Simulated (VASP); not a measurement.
**WO3: dielectric calculation (part 1 of 2)**

The run: dielectric calculation of WO3 (P4/nmm, 8 atoms in the cell). Method and program: Kohn-Sham DFT of a periodic cell, PBEsol, VASP PAW PBE potentials, recommended, no spin polarisation (VASP 6.6.1).

The structure derives from an entry of the Crystallography Open Database. It belongs to a series of runs on one base structure; here: grid = ENCUT=650 k=2x2x3 EDIFF=1e-08 PREC=Accurate LREAL=False SIGMA=0.01.

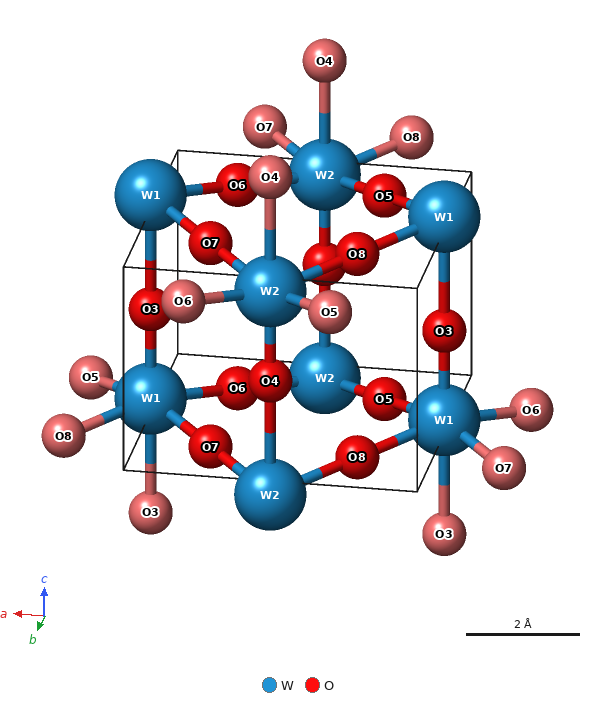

Figure 1. The input geometry (ball-and-stick view of the cell of the calculation, seen at an oblique angle; neighbours outside the cell are drawn fainter; atoms are numbered from 1 in the order of the input). Near neighbours in the crystal (not all of them lie inside the picture): W has 6 O at 1.73 to 2.21 Å; O has 2 W at 1.73 to 2.21 Å.

INCAR:
```
  ALGO = Normal
  EDIFF = 1E-8
  ENCUT = 650
  GGA = PS
  ISIF = 2
  ISMEAR = 0
  LASPH = True
  LCHARG = False
  LEPSILON = True
  LREAL = False
  LWAVE = False
  NELM = 100
  PREC = Accurate
  SIGMA = 0.01
```

KPOINTS:
```
k-points
0
Gamma
  2 2 3
```

POSCAR:
```
WO3
1.0
    5.3031000000      0.0000000000      0.0000000000
    0.0000000000      5.3031000000      0.0000000000
    0.0000000000      0.0000000000      3.9348000000
W O
2 6
Direct
    0.0000000000      0.5000000000      0.0664000000
    0.5000000000      0.0000000000      0.9336000000
    0.0000000000      0.5000000000      0.5060000000
    0.5000000000      0.0000000000      0.4940000000
    0.2500000000      0.2500000000      0.0000000000
    0.7500000000      0.2500000000      0.0000000000
    0.7500000000      0.7500000000      0.0000000000
    0.2500000000      0.7500000000      0.0000000000
```

Command:
```bash
cat potpaw_PBE.64/W_sv/POTCAR potpaw_PBE.64/O/POTCAR > POTCAR
mpirun -np 1 vasp_std > vasp.out
```

OSZICAR:
```
N       E                     dE             d eps       ncg     rms          rms(c)
DAV:   1     0.786049923365E+03    0.78605E+03   -0.42201E+04   480   0.205E+03
DAV:   2    -0.321772421812E+02   -0.81823E+03   -0.79574E+03   556   0.545E+02
DAV:   3    -0.912172678899E+02   -0.59040E+02   -0.58524E+02   518   0.150E+02
DAV:   4    -0.924771560040E+02   -0.12599E+01   -0.12545E+01   528   0.233E+01
DAV:   5    -0.925044768513E+02   -0.27321E-01   -0.27316E-01   498   0.338E+00    0.730E+01
DAV:   6    -0.766402712595E+02    0.15864E+02   -0.82603E+01   514   0.612E+01    0.194E+01
DAV:   7    -0.763061803034E+02    0.33409E+00   -0.99075E+00   486   0.204E+01    0.186E+01
DAV:   8    -0.757301525777E+02    0.57603E+00   -0.26739E+00   538   0.125E+01    0.329E+00
DAV:   9    -0.756910059820E+02    0.39147E-01   -0.21639E-01   560   0.348E+00    0.522E-01
DAV:  10    -0.756914233446E+02   -0.41736E-03   -0.12337E-02   600   0.803E-01    0.362E-01
[... 120 further cycles ...]
RMM:   6    -0.136998319583E+01   -0.72633E-02   -0.20700E-02   776   0.305E-01    0.184E-01
RMM:   7    -0.136965207769E+01    0.33112E-03   -0.10233E-03   713   0.160E-01    0.746E-02
RMM:   8    -0.137118177048E+01   -0.15297E-02   -0.26302E-03   736   0.628E-02    0.864E-03
RMM:   9    -0.137142654000E+01   -0.24477E-03   -0.68659E-04   808   0.186E-02    0.392E-03
RMM:  10    -0.137163036972E+01   -0.20383E-03   -0.18693E-03   764   0.531E-03    0.242E-03
RMM:  11    -0.137137386430E+01    0.25651E-03    0.13977E-04   755   0.263E-03    0.443E-04
RMM:  12    -0.137148186111E+01   -0.10800E-03   -0.47528E-04   831   0.922E-04    0.245E-04
RMM:  13    -0.137143927699E+01    0.42584E-04    0.28991E-04   818   0.360E-04    0.113E-04
RMM:  14    -0.137147316284E+01   -0.33886E-04    0.55919E-05   759   0.210E-04    0.325E-05
RMM:  15    -0.137148145663E+01   -0.82938E-05   -0.13457E-05   461   0.130E-04    0.910E-06
```

Parts of OUTCAR:
```
EDIFF = 1E-8
   ENCUT = 650
   GGA = PS
   ISIF = 2
   ISMEAR = 0
   LASPH = True
   LEPSILON = True
   LREAL = False
   NELM = 100
   PREC = Accurate

 Found      6 irreducible k-points:

 Following reciprocal coordinates:
            Coordinates               Weight
  0.000000  0.000000  0.000000      1.000000
  0.500000  0.000000  0.000000      2.000000
  0.500000  0.500000  0.000000      1.000000
  0.000000  0.000000  0.333333      2.000000
  0.500000  0.000000  0.333333      4.000000
  0.500000  0.500000  0.333333      2.000000
   k-points           NKPTS =      6   k-points in BZ     NKDIM =      6   number of bands    NBANDS=     38
   number of dos      NEDOS =    301   number of ions     NIONS =      8
   total plane-waves  NPLWV =  82944
   dimension x,y,z NGX =    48 NGY =   48 NGZ =   36
   dimension x,y,z NGXF=    96 NGYF=   96 NGZF=   72
   ions per type =               2   6
   NGX,Y,Z   is equivalent  to a cutoff of  15.05, 15.05, 15.21 a.u.
   NGXF,Y,Z  is equivalent  to a cutoff of  30.09, 30.09, 30.42 a.u.
 SYSTEM =  unknown system
   PREC   = accura    normal or accurate (medium, high low for compatibility)
   ISTART =      0    job   : 0-new  1-cont  2-samecut
   ICHARG =      2    charge: 1-file 2-atom 10-const
   ISPIN  =      1    spin polarized calculation?
   LNONCOLLINEAR =      F non collinear calculations
   LSORBIT =      F    spin-orbit coupling
   LASPH  =      T    aspherical Exc in radial PAW
   ENCUT  =  650.0 eV  47.77 Ry    6.91 a.u.  11.02 11.02  8.18*2*pi/ulx,y,z
   NELM   =    100;   NELMIN=  2; NELMDL= -5     # of ELM steps
   EDIFF  = 0.1E-07   stopping-criterion for ELM
   LREAL  =      F    real-space projection
   EDIFFG = 0.1E-06   stopping-criterion for IOM
   NSW    =      0    number of steps for IOM
   IBRION =     -1    ionic relax: 0-MD 1-quasi-New 2-CG
   NFREE  =      0    steps in history (QN), initial steepest desc. (CG)
   ISIF   =      2    stress and relaxation
   ISYM   =      2    0-nonsym 1-usesym 2-fastsym
   POTIM  = 0.5000    time-step for ionic-motion
   TEBEG  =    0.0;   TEEND  =   0.0 temperature during run
   PSTRESS=    0.0 pullay stress
   NELECT =      64.0000    total number of electrons
   NUPDOWN=      -1.0000    fix difference up-down
   EMIN   =  10.00;   EMAX   =-10.00  energy-range for DOS
   EFERMI =   0.00;   METHOD = LEGACY
   ISMEAR =     0;   SIGMA  =   0.01  broadening in eV -4-tet -1-fermi 0-gaus
   EFERMI_NEDOS =   21; number of points for ismear=-14 and -15
   IALGO  =     38    algorithm
   IMIX   =      4    mixing-type and parameters
     AMIX     =   0.40;   BMIX     =  1.00
     AMIX_MAG =   1.60;   BMIX_MAG =  1.00
  volume/ion in A,a.u.               =      13.83        93.34
  Fermi-wavevector in a.u.,A,eV,Ry     =   1.363978  2.577545 25.312771  1.860436
  Thomas-Fermi vector in A             =   2.490334
   LORBIT       =      0    0 simple, 1 ext, 2 COOP (PROOUT), +10 PAW based schemes
   GGA     = PS    functional components
   LHFCALC =     F    Hartree Fock is set to
   AEXX    =    0.0000 exact exchange contribution
   IVDW    =     0    specifies the selected vdW correction
   LEPSILON=     T    determine dielectric tensor
   LRPA    =     F    only Hartree local field effects (RPA)
 non-spin polarized calculation
 Gauss-broadening in eV      SIGMA  =   0.01
  energy-cutoff  :      650.00
  volume of cell :      110.66
 maximum number of plane-waves:      4180
 NGX is ok and might be reduce to    48
   NGX = 23   NGY = 23   NGZ = 17

--------------------------------------- Ionic step        1  -------------------------------------------

 number of electron      64.0000012 magnetization

 E-fermi :   1.8174     XC(G=0):  -9.8867     alpha+bet : -9.2812

 val. band max:        1.7352402638   @ k =   0.0000   0.0000   0.3333
 cond. band min:       2.1388858876   @ k =   0.0000   0.0000   0.0000
 fundamental gap:      0.4036456238
 Fermi energy:         1.8174110452

 k-point     1 :       0.0000    0.0000    0.0000
  band No.  band energies     occupation
      1     -73.1655      2.00000
      2     -73.1641      2.00000
      3     -37.5288      2.00000
      4     -37.5250      2.00000
      5     -37.4576      2.00000
      6     -37.4576      2.00000
      7     -37.3812      2.00000
      8     -37.3812      2.00000
      9     -16.8173      2.00000
     10     -16.1328      2.00000
     11     -15.9544      2.00000
     12     -15.9030      2.00000
     13     -14.7199      2.00000
     14     -14.7199      2.00000
     15      -5.5844      2.00000
     16      -5.2813      2.00000
     17      -4.0578      2.00000
     18      -2.5102      2.00000
     19      -2.5102      2.00000
     20      -1.6617      2.00000
     21      -1.3584      2.00000
     22      -1.3584      2.00000
     23      -1.2936      2.00000
     24      -1.2936      2.00000
     25      -0.9938      2.00000
     26      -0.0021      2.00000
     27      -0.0021      2.00000
     28       0.0798      2.00000
     29       0.4421      2.00000
     30       0.5391      2.00000
     31       0.5391      2.00000
     32       1.7292      2.00000
     33       2.1389      0.00000
     34       3.1759      0.00000
     35       3.1759      0.00000
     36       6.5194      0.00000
     37       6.6471      0.00000
     38       6.6471      0.00000

 k-point     2 :       0.5000    0.0000    0.0000
  band No.  band energies     occupation
      1     -73.1648      2.00000
      2     -73.1648      2.00000
      3     -37.5275      2.00000
      4     -37.5275      2.00000
      5     -37.4196      2.00000
      6     -37.4196      2.00000
      7     -37.4193      2.00000
      8     -37.4193      2.00000
      9     -16.3200      2.00000
     10     -16.3200      2.00000
     11     -15.5675      2.00000
     12     -15.5675      2.00000
     13     -15.4020      2.00000
     14     -15.4020      2.00000
     15      -3.6488      2.00000
     16      -3.6488      2.00000
     17      -3.4621      2.00000
     18      -3.4621      2.00000
     19      -2.5481      2.00000
     20      -2.5481      2.00000
     21      -1.9101      2.00000
     22      -1.9101      2.00000
     23      -1.6242      2.00000
     24      -1.6242      2.00000
     25      -0.9807      2.00000
     26      -0.9807      2.00000
     27      -0.3538      2.00000
     28      -0.3538      2.00000
     29      -0.3511      2.00000
     30      -0.3511      2.00000
     31       0.9012      2.00000
     32       0.9012      2.00000
     33       4.7727      0.00000
     34       4.7727      0.00000
     35       5.1201      0.00000
     36       5.1201      0.00000
     37       5.1452      0.00000
     38       5.1452      0.00000

 k-point     3 :       0.5000    0.5000    0.0000
  band No.  band energies     occupation
      1     -73.1648      2.00000
      2     -73.1648      2.00000
      3     -37.5269      2.00000
      4     -37.5269      2.00000
      5     -37.4619      2.00000
      6     -37.4619      2.00000
      7     -37.3773      2.00000
      8     -37.3773      2.00000
      9     -16.4852      2.00000
     10     -16.4852      2.00000
     11     -15.8903      2.00000
     12     -15.8903      2.00000
     13     -14.7645      2.00000
     14     -14.7645      2.00000
     15      -5.4633      2.00000
     16      -5.4633      2.00000
     17      -2.4558      2.00000
     18      -2.4558      2.00000
     19      -2.0224      2.00000
     20      -2.0224      2.00000
     21      -1.4486      2.00000
     22      -1.4486      2.00000
     23      -1.2747      2.00000
     24      -1.2747      2.00000
     25      -0.9944      2.00000
     26      -0.9944      2.00000
     27      -0.3694      2.00000
     28      -0.3694      2.00000
     29       0.0114      2.00000
     30       0.0114      2.00000
     31       0.2012      2.00000
     32       0.2012      2.00000
     33       3.3265      0.00000
     34       3.3265      0.00000
     35       5.7319      0.00000
     36       5.7319      0.00000
     37       6.6115      0.00000
     38       6.6116      0.00000

 k-point     4 :       0.0000    0.0000    0.3333
  band No.  band energies     occupation
      1     -73.1652      2.00000
      2     -73.1639      2.00000
      3     -37.5658      2.00000
      4     -37.5614      2.00000
      5     -37.4557      2.00000
      6     -37.4557      2.00000
      7     -37.3796      2.00000
      8     -37.3796      2.00000
      9     -16.5756      2.00000
     10     -15.9421      2.00000
     11     -15.3781      2.00000
     12     -15.3358      2.00000
     13     -14.7058      2.00000
     14     -14.7058      2.00000
     15      -5.5825      2.00000
     16      -5.2920      2.00000
     17      -4.3297      2.00000
     18      -4.0075      2.00000
     19      -3.9953      2.00000
     20      -3.7633      2.00000
     21      -3.7633      2.00000
     22      -1.8711      2.00000
     23      -1.8711      2.00000
     24      -1.1283      2.00000
     25      -1.1283      2.00000
     26      -0.5354      2.00000
     27       0.2659      2.00000
     28       0.5277      2.00000
     29       0.5277      2.00000
     30       1.0120      2.00000
     31       1.0120      2.00000
     32       1.7352      2.00000
     33       2.1503      0.00000
     34       4.9659      0.00000
     35       4.9659      0.00000
     36       7.0716      0.00000
     37       7.0719      0.00000
     38       7.0730      0.00000
```
